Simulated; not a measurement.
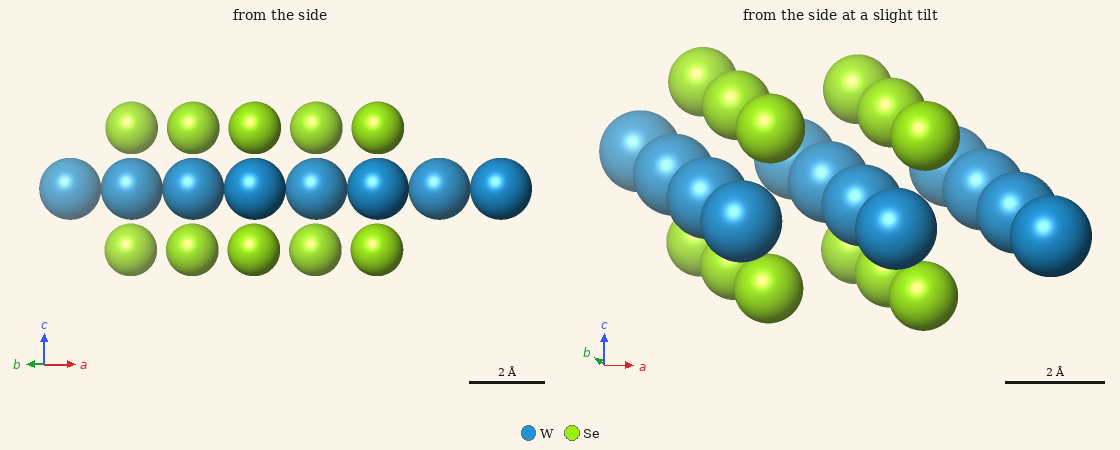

A spheres-only picture of a periodic sheet, seen from the side and from the side at a slight tilt. The surface normal points up in side views; the vacuum is left out. 2×3 cells are drawn in the plane, with atoms at the edges repeated.

The cell holds 1 W, 2 Se.

With which atoms do the two faces end?

The top face ends in Se, the bottom face in Se. The two faces are alike.

How far apart are the outermost atoms along the normal?

About 3.3 Å from the lowest to the highest atom.

What is the order of the atomic planes, starting from the top?

Three planes: Se / W / Se.

The structure was taken from a structure listed in the Materials Project. The cell was then strained or its atoms displaced on purpose. The program was used for an electronic-structure calculation on it.

The PBEsol single point behind this (3 atoms in its input) took 20 s on 2 threads of Arm Neoverse V2, with a peak memory of 0.73 GiB. The host was shared with other jobs. The program was a development build.
